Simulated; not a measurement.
# EuO (Fm-3m): a series of runs

The runs below take EuO through band structure, single point, equation of state, with r2SCAN+U, PBE.

Everything below comes from runs of the program. Logs are shortened: lines on timing, memory, paths and dates and some standing lists are left out, and cuts for length are marked.

## (1) The structure

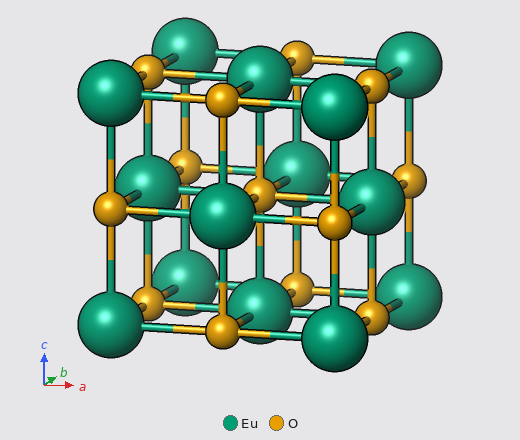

The structure, seen slightly off an axis (europium teal, oxygen amber).

## (2) Band structure, r2SCAN+U, collinear spin, ferromagnetic start

File input.yaml:

```yaml
crystal:
  lattice:
    - [0.0, 2.57195, 2.57195]
    - [2.57195, 0.0, 2.57195]
    - [2.57195, 2.57195, 0.0]
  atoms:
    - { symbol: Eu, position: [0.0, 0.0, 0.0], spin: 7.0 }
    - { symbol: O, position: [0.5, 0.5, 0.5] }
hamiltonian:
  xc: r2scan
  pseudopotentials: { kind: paw }
  hubbard: { sites: [{ species: Eu, l: f, u_eff: 7.0 }] }
magnetization:
  spin_polarized: true
kpoints:
  mp_grid: { grid: [9, 9, 9] }
  band_path:
    path:
      - [[0.0, 0.0, 0.0], [0.5, 0.0, 0.5], [0.5, 0.25, 0.75], [0.375, 0.375, 0.75], [0.0, 0.0, 0.0], [0.5, 0.5, 0.5], [0.625, 0.25, 0.625], [0.5, 0.25, 0.75], [0.5, 0.5, 0.5], [0.375, 0.375, 0.75]]
      - [[0.625, 0.25, 0.625], [0.5, 0.0, 0.5]]
    npoints: 14
scf:
  occupations: { method: fermi_dirac, width: 0.05 }
  n_extra_bands: 6
output:
  forces: true
  stress: true
  eigenvalues: true
  fatbands: true
```

Potentials or basis: built-in PAW.

Run with:

```
> dft run input.yaml --threads 2 --pin off --max-ram 5120MiB --backend cpu --events-out ev --progress --plain --runs-dir out
```

Standard output:

```text
Warning: the band count 18 (scf.n_extra_bands) hosts the net moment |M| = 7.0000 μB (N_el = 23) but caps the reachable moment at 2·n_bands − N_el = 13.0000 μB, below the 19 bands that the automatic rule leaves for it — a moment growing past the seed, or the majority channel's smearing tail, pins there with fewer empty majority states than that count leaves; raise or omit scf.n_extra_bands unless the cap is intended
Warning: RAYON_NUM_THREADS=2 ignored (pool sized by the plan → 2); use --threads N
Eu: projections on atomic orbitals take those of the free atom [Kr 4d10] 4f7 5s2 5p6 5d0 6s2, of charge +0.00 (hamiltonian.pseudopotentials.projection_atoms); the dataset's partial waves leave at most 1.0e-3 of an orbital's norm unspanned inside its sphere
O: projections on atomic orbitals take those of the free atom [He] 2s2 2p4, of charge +0.00 (hamiltonian.pseudopotentials.projection_atoms); the dataset's partial waves leave at most 1.9e-8 of an orbital's norm unspanned inside its sphere
scf.n_extra_bands = 6 over 12 filled bands (N_el = 23.0): the run solves 18 bands
Engine: dft, x86_64-unknown-linux-gnu
Pseudopotentials: kind: paw
Pseudopotential: Eu, paw, valence charge 17, recommended cutoff 500 eV (meta_gga), Eu.paw
Pseudopotential: O, paw, valence charge 6, recommended cutoff 500 eV (meta_gga), O.paw
Functional definition: r2SCAN
  parameter k0 = 0.174
  parameter k1 = 0.065
  parameter a1 = 4.9479
  exchange = r2scan_x(k0 = k0, k1 = k1, a1 = a1)
  correlation = r2scan_c
Crystal: 2 atoms, lattice volume = 34.027 Å³
Basis set: ecut = 500 eV, 869 PW (Γ), exchange–correlation on 108×108×108 points (64 copies of the dense FFT grid, shifted against one another)
Bands: 18, of which v1, the nominal top of the filled ones, is band 12 counted from 1 (11 counted from 0)
Symmetry: 48 space group operations
Space group: Fm-3m (ITA 225), of the structure as read, at distance tolerance 3.2e-5 Å
Magnetic group: BNS 225.116 (UNI 1618), of the structure as read, at distance tolerance 3.2e-5 Å
k-points: 35 of 729
Non-local potential: Eu, projectors of the file, l = 0: 3, l = 1: 2, l = 2: 2, l = 3: 3
Non-local potential: O, projectors of the file, l = 0: 2, l = 1: 2, l = 2: 1
PAW form: soft (Blöchl's): semilocal exchange-correlation on the pseudo side does not see the compensation charge
PAW frozen core: Eu, regenerated for the run's functional (the file was generated under x = pbe(κ = 0.804, μ = 0.2195149727645171), c = pbe(β = 0.06672455060314922))
PAW frozen core: O, regenerated for the run's functional (the file was generated under x = pbe(κ = 0.804, μ = 0.2195149727645171), c = pbe(β = 0.06672455060314922))
PAW one-centre angular grid: Eu, 2702 points (default); XC on 160 Gauss nodes
PAW one-centre angular grid: O, 302 points (default); XC on 160 Gauss nodes
Initial density: superposition of atomic densities (chi_scale 0.1, normalization cell)
Starting moments: Σ|m| = 7 μB on 1 of 2 sites
Initial wavefunctions: pseudopotential atomic-orbital guess
Functional: x = r2scan, c = r2scan; τ floored in thin density (d = 2e-4 eV/Å³)
SCF iter   1: F=—  HF=-9348.684747 eV  |F-HF|=—  |Δ(HF+E_count)|=         —  Δρ=3.48e-1 (↑3.48e-1 ↓2.77e-1)  dr2=7.01e0  dr2_τ=4.25e-1  dr2_m=2.94e1  M=7.000 μB ∫|m|=7.238 μB  β_m=1.00  ethr=3.10e-3  ⟨swp⟩=5.6  Hψ=5161  notcnv=0
preconditioner: auto → none  [insulator: Δε(μ)=2.042 eV  Ē_g=16.026 eV  σ=0.050 eV  W_gap=1.00  n_scr=14 (ndim 8)  ℏωp=29.2 eV  f_vac=0.000  D(μ)=0.00/eV (n_scr^D=0)  ε∞_Penn≈4.3]
SCF iter   2: F=—  HF=-9339.843010 eV  |F-HF|=—  |Δ(HF+E_count)|=    8.84e0  Δρ=6.05e-2 (↑6.05e-2 ↓3.37e-2)  dr2=4.85e-1  dr2_τ=1.02e-1  dr2_m=5.60e-1  M=7.000 μB ∫|m|=7.264 μB  β_m=1.00  ethr=3.10e-3  ⟨swp⟩=3.3  Hψ=3681  notcnv=0  defer=83  κ⁻¹=1.0e0(r=1)
SCF iter   3: F=—  HF=-9343.081519 eV  |F-HF|=—  |Δ(HF+E_count)|=    3.24e0  Δρ=2.10e-2 (↑2.10e-2 ↓1.18e-2)  dr2=1.73e-1  dr2_τ=2.99e-3  dr2_m=2.32e-2  M=7.000 μB ∫|m|=7.253 μB  β_m=1.00  ethr=2.11e-3  ⟨swp⟩=4.0  Hψ=3341  notcnv=0  defer=85  κ⁻¹=1.4e-2(r=2)
SCF iter   4: F=—  HF=-9347.201048 eV  |F-HF|=—  |Δ(HF+E_count)|=    4.12e0  Δρ=9.50e-3 (↑9.50e-3 ↓6.71e-3)  dr2=1.20e-2  dr2_τ=3.80e-3  dr2_m=1.51e-2  M=7.000 μB ∫|m|=7.249 μB  β_m=1.20  ethr=7.54e-4  ⟨swp⟩=3.8  Hψ=2884  notcnv=0  defer=87
Mixer restart at iter 4: flushing history
spin-set hold released at iteration 4 (site moments contracting): the magnetisation degrees of freedom join the quasi-Newton model from the next iteration; the mixer history was flushed
SCF iter   5: F=—  HF=-9349.849987 eV  |F-HF|=—  |Δ(HF+E_count)|=    2.65e0  Δρ=4.19e-3 (↑2.62e-3 ↓4.19e-3)  dr2=8.35e-3  dr2_τ=2.74e-3  dr2_m=1.56e-3  M=7.000 μB ∫|m|=7.244 μB  β_m=1.20  ethr=5.21e-5  ⟨swp⟩=3.2  Hψ=3306  notcnv=0  defer=89  κ⁻¹=1.0e0(r=1)
SCF iter   6: F=—  HF=-9350.689698 eV  |F-HF|=—  |Δ(HF+E_count)|=   8.40e-1  Δρ=3.88e-3 (↑1.91e-3 ↓3.88e-3)  dr2=4.61e-3  dr2_τ=1.01e-3  dr2_m=1.80e-3  M=7.000 μB ∫|m|=7.237 μB  β_m=1.20  ethr=3.63e-5  ⟨swp⟩=3.1  Hψ=2665  notcnv=0  defer=89  κ⁻¹=6.0e-2(r=2)
SCF iter   7: F=—  HF=-9351.778909 eV  |F-HF|=—  |Δ(HF+E_count)|=    1.09e0  Δρ=1.15e-3 (↑1.15e-3 ↓1.04e-3)  dr2=1.74e-4  dr2_τ=1.50e-4  dr2_m=3.29e-4  M=7.000 μB ∫|m|=7.224 μB  β_m=1.20  ethr=2.00e-5  ⟨swp⟩=4.0  Hψ=3713  notcnv=0  defer=89  κ⁻¹=2.5e-2(r=3)
SCF iter   8: F=—  HF=-9351.846413 eV  |F-HF|=—  |Δ(HF+E_count)|=   6.75e-2  Δρ=3.18e-4 (↑2.65e-4 ↓3.18e-4)  dr2=6.67e-5  dr2_τ=3.08e-6  dr2_m=1.34e-6  M=7.000 μB ∫|m|=7.219 μB  β_m=1.20  ethr=7.56e-7  ⟨swp⟩=3.2  Hψ=3161  notcnv=0  defer=89  κ⁻¹=6.1e-3(r=4)
SCF iter   9: F=—  HF=-9351.844890 eV  |F-HF|=—  |Δ(HF+E_count)|=   1.52e-3  Δρ=2.29e-4 (↑2.29e-4 ↓1.18e-4)  dr2=1.72e-5  dr2_τ=5.23e-7  dr2_m=2.40e-6  M=7.000 μB ∫|m|=7.219 μB  β_m=1.20  ethr=2.90e-7  ⟨swp⟩=2.0  Hψ=1918  notcnv=0  defer=89  κ⁻¹=2.9e-4(r=5)
SCF iter  10: F=—  HF=-9351.844128 eV  |F-HF|=—  |Δ(HF+E_count)|=   7.62e-4  Δρ=1.19e-4 (↑1.19e-4 ↓5.81e-5)  dr2=4.50e-6  dr2_τ=1.37e-7  dr2_m=4.62e-7  M=7.000 μB ∫|m|=7.219 μB  β_m=1.20  ethr=7.46e-8  ⟨swp⟩=2.0  Hψ=2143  notcnv=0  defer=89  κ⁻¹=5.7e-5(r=6)
SCF iter  11: F=—  HF=-9351.843809 eV  |F-HF|=—  |Δ(HF+E_count)|=   3.19e-4  Δρ=3.08e-5 (↑3.08e-5 ↓2.64e-5)  dr2=1.83e-7  dr2_τ=3.05e-8  dr2_m=2.84e-9  M=7.000 μB ∫|m|=7.219 μB  β_m=1.20  ethr=1.96e-8  ⟨swp⟩=2.5  Hψ=2177  notcnv=0  defer=89  κ⁻¹=2.1e-6(r=7)
SCF iter  12: F=—  HF=-9351.843808 eV  |F-HF|=—  |Δ(HF+E_count)|=   8.15e-7  Δρ=1.95e-5 (↑1.95e-5 ↓1.44e-5)  dr2=8.06e-8  dr2_τ=6.80e-9  dr2_m=4.36e-9  M=7.000 μB ∫|m|=7.219 μB  β_m=1.20  ethr=4.35e-10  ⟨swp⟩=9.3  Hψ=7385  notcnv=0  κ⁻¹=1.3e-6(r=8)
SCF iter  13: F=—  HF=-9351.843807 eV  |F-HF|=—  |Δ(HF+E_count)|=   9.43e-7  Δρ=4.87e-6 (↑3.38e-6 ↓4.87e-6)  dr2=9.87e-9  dr2_τ=9.95e-10  dr2_m=5.93e-10  M=7.000 μB ∫|m|=7.218 μB  β_m=1.20  ethr=3.50e-10  ⟨swp⟩=5.6  Hψ=5713  notcnv=0  κ⁻¹=6.6e-7(r=8)
SCF iter  14: F=-9351.843807 eV  HF=-9351.843807 eV  |F-HF|=2.66e-9  |Δ(HF+E_count)|=   6.02e-8  Δρ=1.50e-6 (↑1.50e-6 ↓5.76e-7)  dr2=1.68e-9  dr2_τ=2.59e-11  dr2_m=8.98e-11  M=7.000 μB ∫|m|=7.218 μB  ethr=4.29e-11  ⟨swp⟩=4.5  Hψ=4507  notcnv=0
SCF 1 converged in 14 iterations: F = -9351.843807 eV  dr2 = 1.68e-9
this state was not tested for a lower state beside it, because the mixer in use, unlike msr1, does not test its closes by its own steps (another_mixer; see scf.mixing.algorithm and scf.lower_state_search)
NSCF: frozen V_eff on 142 k-points
SCF converged after 14 iterations
Magnetization: 7.0000 μB (15.0000 up, 8.0000 down)
Absolute magnetization: 7.2184 μB (∫|ρ↑−ρ↓|, with the PAW one-centre terms)
Spin contamination: 0.0167 ħ² per cell (⟨S²⟩ above its minimum at these occupations)
Per-site moments (μB) at R_I (Å): [(6.806169591296555, 1.0609293750000002), (-0.09451002321914564, 1.0609293750000002)]
Free energy (F): -9351.843807 eV
Harris-Foulkes:  -9351.843807 eV  (|F-HF|=2.66e-9)
Internal energy: -9351.843807 eV  (E = F + TS)
E sigma→0 (E₀):  -9351.843807 eV
Entropy (-TS):   -0.000000 eV (-0.000 meV/atom)
Fermi energy:    12.673998 eV
--- Per-component energies (eV) ---
  E_band       = 37.965237
  E_kinetic    = 527.919886
  E_local      = -1971.457502  (includes V_loc(G=0)·N_el)
  E_nonlocal   = 527.736624
  E_hartree    = 776.935536
  E_xc         = -245.131913
  E_vxc        = -332.353170  (∫ρ·V_xc dr)
  E_hubbard    = 0.183128  (on-site DFT+U / exact-exchange correction)
  E_vhub       = -24.076303  (the Hubbard potential's part of the band-sum identity)
  E_paw        = -6571.484502  (= ΣΔE_a)
  E_vpaw       = -263.682341  (= ΣTr[D̂ρ^β])
  E_aug_tail   = 0.001052  (compensation charges beyond the density's cutoff)
  E_vtau       = 20.004023  (kinetic-family band-sum trace: ∫τ·v_τ [+ j·A + Jᵃ·Aᵃ] dr)
  E_ewald      = -2396.794917
  E_core_change = 0.248803  (= ΣΔE_core)
  E_smearing   = -0.000000  (= −TS)
  E_closure    = -0.000000  (closes the sum)
  Σ components = -9351.843807   (vs F -9351.843807, Δ=0.00e0)
--- Forces (eV/Å), atoms counted from 1 ---
  atom   1  Eu    -0.00000000     0.00000000     0.00000000
  atom   2  O      0.00000000    -0.00000000    -0.00000000
  max |Σ_I F_I| component: 3.77e-29 eV/Å
--- Stress (GPa, compression-positive) ---
        0.378069       0.000000       0.000000
       -0.000000       0.378069      -0.000000
       -0.000000      -0.000000       0.378069
  P = ⅓ Tr σ = 0.3781 GPa (3.781 kbar)
--- Band table (eV; the first three rows and the last of 70) ---
  k-point 0 ↑: bands = ["-28.3147", "-6.2286", "-6.2286", "-6.2286", "-5.8379", "9.3152", "9.3152", "9.3152", "10.7651", "11.2074", "11.2074", "11.2074", "12.1537", "12.1537", "12.1537", "14.2579", "16.0715", "16.0715"]
  k-point 1 ↑: bands = ["-28.3036", "-6.7787", "-6.2384", "-6.2384", "-5.3208", "9.1052", "9.2772", "9.2772", "10.7871", "11.1700", "11.1700", "11.2085", "11.9143", "11.9826", "11.9826", "14.8811", "16.0734", "16.3524"]
  k-point 2 ↑: bands = ["-28.2755", "-7.4217", "-6.2632", "-6.2632", "-4.7637", "8.6344", "9.1725", "9.1725", "10.8421", "11.0858", "11.0858", "11.2112", "11.5470", "11.6308", "11.6308", "16.1443", "16.3117", "17.0990"]
  k-point 34 ↓: bands = ["-24.4459", "-6.5049", "-4.2739", "-4.2382", "-3.1687", "8.9843", "9.8226", "9.9411", "16.3962", "17.5167", "20.0646", "22.4216", "22.9601", "23.6301", "24.1722", "24.1858", "24.4667", "24.5363"]
Occupation matrices written to <dir>
```

Wall time 4.6 s (2 threads of AMD EPYC 9B45 (Zen 5), shared host); peak memory 0.55 GiB.

Results:

```yaml
Free_energy: -9351.8438 eV
Pressure: 0.4 GPa
Band_gap_on_the_k_mesh: 1.05 eV, indirect (least direct gap 1.32 eV)
Band_gap_along_the_path: 0.97 eV, indirect (least direct gap 1.24 eV)
Net_moment: 7.00 μB per cell
Absolute_moment: 7.22 μB per cell
Site_moments: Eu +6.81; O -0.09 μB
```

Levels at the corners of the path, in eV from the valence-band top:
Spin up:
| point | band 11 | band 12 | band 13 | band 14 | band 15 | band 16 | band 17 | band 18 |
| --- | --- | --- | --- | --- | --- | --- | --- | --- |
| Γ | -0.95 | -0.95 | 0.00 | 0.00 | 0.00 | 2.10 | 3.92 | 3.92 |
| X | -1.07 | -1.07 | -0.99 | -0.27 | -0.27 | 0.97 | 5.79 | 8.11 |
| W | -1.00 | -1.00 | -0.99 | -0.97 | -0.80 | 4.11 | 4.11 | 6.60 |
| K | -1.06 | -1.04 | -0.98 | -0.95 | -0.67 | 2.78 | 6.12 | 6.78 |
| Γ | -0.95 | -0.95 | 0.00 | 0.00 | 0.00 | 2.10 | 3.92 | 3.92 |
| L | -1.22 | -0.98 | -0.98 | -0.94 | -0.94 | 4.58 | 6.69 | 6.69 |
| U | -1.06 | -1.04 | -0.98 | -0.95 | -0.67 | 2.78 | 6.12 | 6.78 |
| W | -1.00 | -1.00 | -0.99 | -0.97 | -0.80 | 4.11 | 4.11 | 6.60 |
| L | -1.22 | -0.98 | -0.98 | -0.94 | -0.94 | 4.58 | 6.69 | 6.69 |
| K | -1.06 | -1.04 | -0.98 | -0.95 | -0.67 | 2.78 | 6.12 | 6.78 |
| U | -1.06 | -1.04 | -0.98 | -0.95 | -0.67 | 2.78 | 6.12 | 6.78 |
| X | -1.07 | -1.07 | -0.99 | -0.27 | -0.27 | 0.97 | 5.79 | 8.11 |
Spin down:
| point | band 6 | band 7 | band 8 | band 9 | band 10 | band 11 |
| --- | --- | --- | --- | --- | --- | --- |
| Γ | -2.07 | -2.07 | -2.07 | 2.99 | 5.02 | 5.02 |
| X | -2.10 | -2.01 | -2.01 | 1.82 | 6.90 | 9.55 |
| W | -3.17 | -2.21 | -2.21 | 4.73 | 4.73 | 7.85 |
| K | -2.86 | -2.56 | -2.20 | 3.41 | 6.83 | 7.98 |
| Γ | -2.07 | -2.07 | -2.07 | 2.99 | 5.02 | 5.02 |
| L | -4.09 | -3.23 | -3.23 | 5.21 | 7.85 | 7.94 |
| U | -2.86 | -2.56 | -2.20 | 3.41 | 6.83 | 7.98 |
| W | -3.17 | -2.21 | -2.21 | 4.73 | 4.73 | 7.85 |
| L | -4.09 | -3.23 | -3.23 | 5.21 | 7.85 | 7.94 |
| K | -2.86 | -2.56 | -2.20 | 3.41 | 6.83 | 7.98 |
| U | -2.86 | -2.56 | -2.20 | 3.41 | 6.83 | 7.98 |
| X | -2.10 | -2.01 | -2.01 | 1.82 | 6.90 | 9.55 |

Eigenvalues of the final occupation matrices:
| site | spin | trace | eigenvalues |
| --- | --- | --- | --- |
| site 1 | 1 | 6.97 | 0.99 0.99 0.99 0.99 1.00 1.00 1.00 |
| site 1 | 2 | 0.02 | 0.00 0.00 0.00 0.00 0.00 0.00 0.00 |

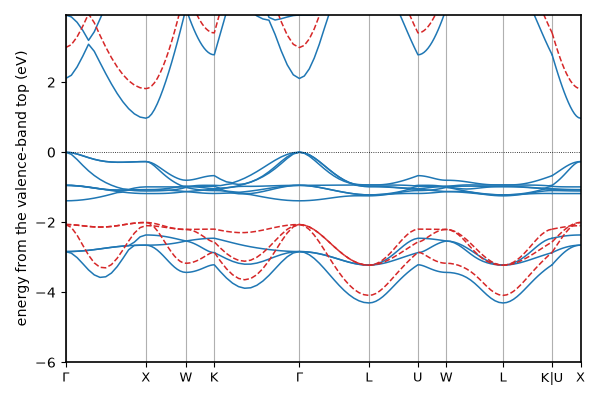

Bands along the path; spin up solid blue, spin down dashed red. Deeper bands lie below the picture.

Caveat: the magnetic or orbital state may not be the lowest; the k mesh misses the band edges, so the gap on the mesh is wider than the one along the path; spin-orbit coupling is left out, which moves the levels of the heavy elements; a cell with one magnetic atom can't hold antiferromagnetic order, which such compounds often take. The state reached can hang on the start; a lower one may exist.

(Part 1 of 2 ends here.)
